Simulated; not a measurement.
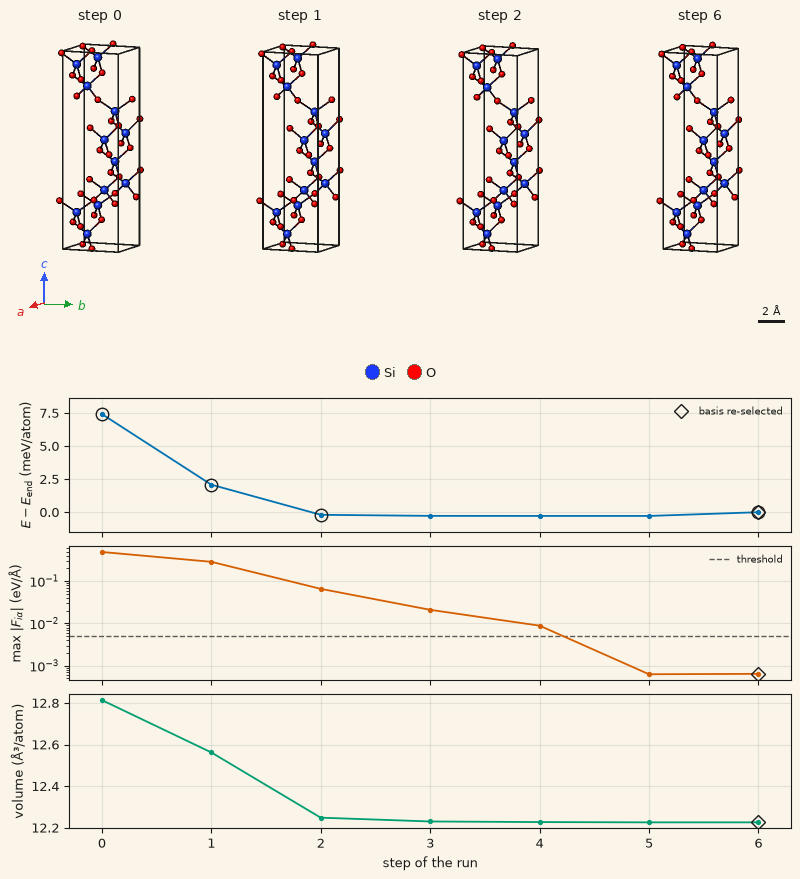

Frames of a relaxation of solid SiO₂ (set up in I2_12_12_1), marked on the history of the run. Style: ball-and-stick. Shown: the conventional cell (2 times the calculation's cell), slightly off an axis. Lengths and directions refer to the drawn axes.

These are results of DFT r2SCAN, scalar-relativistic, plane waves, PAW, not measurements.

The input:
```yaml
crystal:
  lattice:
    - [-2.124666, 2.332455, 7.757171]
    - [2.124666, -2.332455, 7.757171]
    - [2.124666, 2.332455, -7.757171]
  atoms:
    - { symbol: Si, position: [0.187006, 0.937006, 0.25] }
    - { symbol: Si, position: [0.440067, 0.190067, 0.25] }
    - { symbol: Si, position: [0.059933, 0.309933, 0.75] }
    - { symbol: Si, position: [0.312994, 0.562994, 0.75] }
    - { symbol: O, position: [0.287782, 0.108271, 0.655058] }
    - { symbol: O, position: [0.212218, 0.867276, 0.820489] }
    - { symbol: O, position: [0.546787, 0.391729, 0.679511] }
    - { symbol: O, position: [0.071472, 0.25, 0.321472] }
    - { symbol: O, position: [0.75, 0.092787, 0.342787] }
    - { symbol: O, position: [0.25, 0.407213, 0.157213] }
    - { symbol: O, position: [0.428528, 0.75, 0.178528] }
    - { symbol: O, position: [0.953213, 0.632724, 0.844942] }
basis:
  ecutwfc: 500
kpoints:
  mp_grid: { grid: [8, 8, 8] }
hamiltonian:
  xc: r2scan
scf:
  occupations: { method: gaussian, width: 0.02 }
output:
  forces: true
  stress: true
  eigenvalues: true
relax:
  adjacent_minimum: "off"
  f_tol: 0.005
  max_steps: 80
  cell: { stress_tol: 0.05 }
```

Command:
```bash
dft run input.yaml --threads 2 --pin off --max-ram 5120MiB --backend cpu --events-out ev --progress --plain --runs-dir out
```

Describe the path.

Answer. The largest moves relative to the cell, 0.025 Å, are those of O9 and O10. O9 goes along −a. Largest moves by element: O 0.025 Å, Si 0.004 Å. Cell: a 4.249 → 4.188 Å (−1.4 %), b 4.665 → 4.546 Å (−2.5 %), c 15.514 → 15.411 Å (−0.7 %). Volume −4.6 %. Near-neighbour distances that change, for instance: Si1–O11 1.667 → 1.649 Å, Si2–O6 1.653 → 1.637 Å, Si2–O10 1.634 → 1.619 Å, Si1–O12 1.642 → 1.626 Å. The space group stays I2_12_12_1 (No. 24). After 5 accepted moves (6 points after the start) the energy has fallen by 7.4 meV per atom. Largest force component: 0.49 eV/Å at the start, 0.00064 eV/Å at the end. Pressure: −5.55 GPa at the start and 0.03 GPa at the end. At 1 point the geometry stayed and the basis and grid were re-selected for the new cell (energy shift of 0.3 meV per atom at most each time). Energy changes below include the shifts from bases selected anew. From step 0 to 1: volume −2.0 %, energy −5.3 meV per atom. From step 1 to 2: volume −2.5 %, energy −2.3 meV per atom. From step 2 to 6: volume −0.2 %, energy +0.2 meV per atom.

Time and hardware: the r2SCAN cell relaxation behind this (12 atoms in its input) took 3.3 min on 2 threads of Intel Xeon 6975P-C (Granite Rapids), with a peak memory of 1.1 GiB. The host was shared, and the program was a development build.
